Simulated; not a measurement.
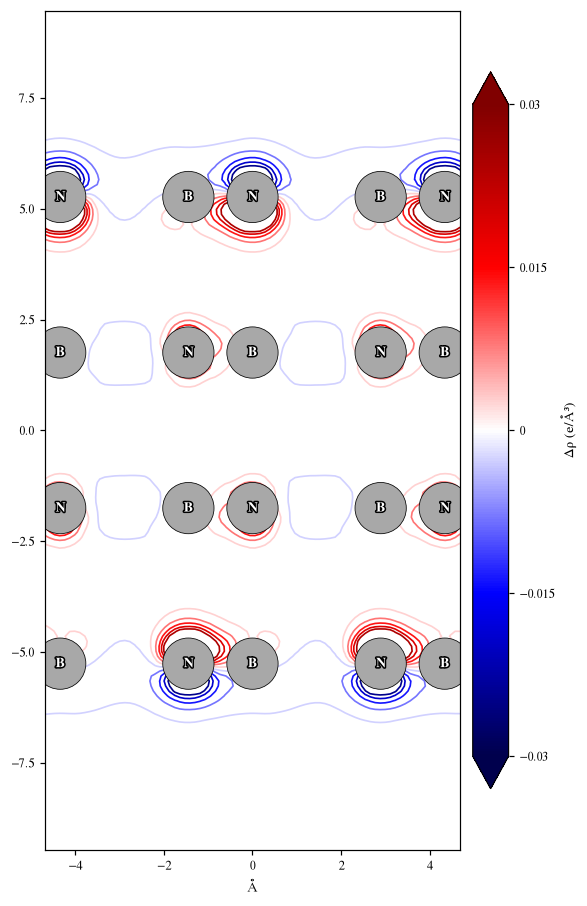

BN (slab). Difference of the valence pseudo-densities of two functionals at the same geometry, on the (110) plane of the calculation cell, a cut from vacuum to vacuum: PBE less PBEsol.

Both computed with an electronic-structure code (plane waves, PAW), on the same k-point mesh. Grey discs cover the atomic cores.

```
CELL_PARAMETERS angstrom
2.50435 0.00000 0.00000
-1.25217 2.16883 0.00000
0.00000 0.00000 25.52864
ATOMIC_POSITIONS crystal
B 0.66667 0.33333 0.29379
N 0.33333 0.66667 0.29379
B 0.33333 0.66667 0.43126
N 0.66667 0.33333 0.43126
B 0.66667 0.33333 0.56874
N 0.33333 0.66667 0.56874
B 0.33333 0.66667 0.70621
N 0.66667 0.33333 0.70621
```

> What does the difference map show?

Against PBEsol, PBE gives a change of +0.008 e/Å³ at the midpoint of B–N.

Of two timed runs behind this (inputs of 8 atoms), the shorter took 28 s of wall time and the longer 46 s, on one thread of Intel Xeon at 2.5 GHz (Skylake/Cascade Lake). The hosts were shared with other jobs. The program was a development build.
